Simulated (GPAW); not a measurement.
System: cubic perovskite-type CsPbCl3, space group Pm-3m (No. 221), 5 atoms in the cell.

```
Pb Cs Cl
1.0
     5.60500    0.00000    0.00000
     0.00000    5.60500    0.00000
     0.00000    0.00000    5.60500
Pb Cs Cl
1 1 3
Direct
  0.50000 0.50000 0.50000
  0.00000 0.00000 0.00000
  0.50000 0.00000 0.50000
  0.00000 0.50000 0.50000
  0.50000 0.50000 0.00000
```

Method: PBE, PAW data sets generated in the run's folder for this functional, no spin polarisation, no spin-orbit coupling, 4×4×4 k mesh, 600 eV cutoff, Fermi-Dirac smearing of 0.05 eV (GPAW 26.7.0).

What does the calculation give for the electronic structure? The path is Γ–X–M–Γ–R–X|M–R.

The material is gapped. The gap along this path is 1.86 eV and direct: both edges lie at R. The top valence level at R is a single band, not degenerate (spin aside). The top valence band spans 2.6 eV and the lowest conduction band 2.2 eV. The direct gaps are 5.89 eV at Γ, 1.86 eV at R and 3.28 eV at M.

Spin-orbit coupling is left out, which matters for Pb. CsPbCl3 is cubic only at high temperature; at room temperature it is distorted.

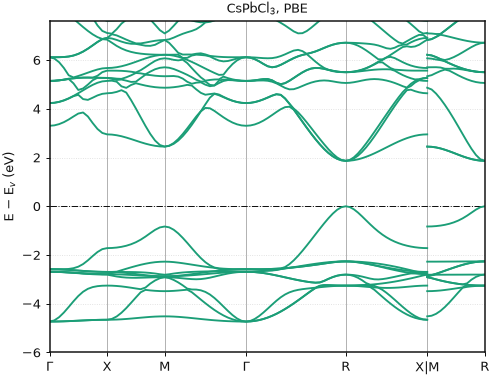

Band structure. Energies are counted from the top of the valence band.

Timing: the PBE band structure behind this (5 atoms in its input) took 7.6 min of wall time on one thread of Arm Neoverse V1. The host was shared with other jobs.
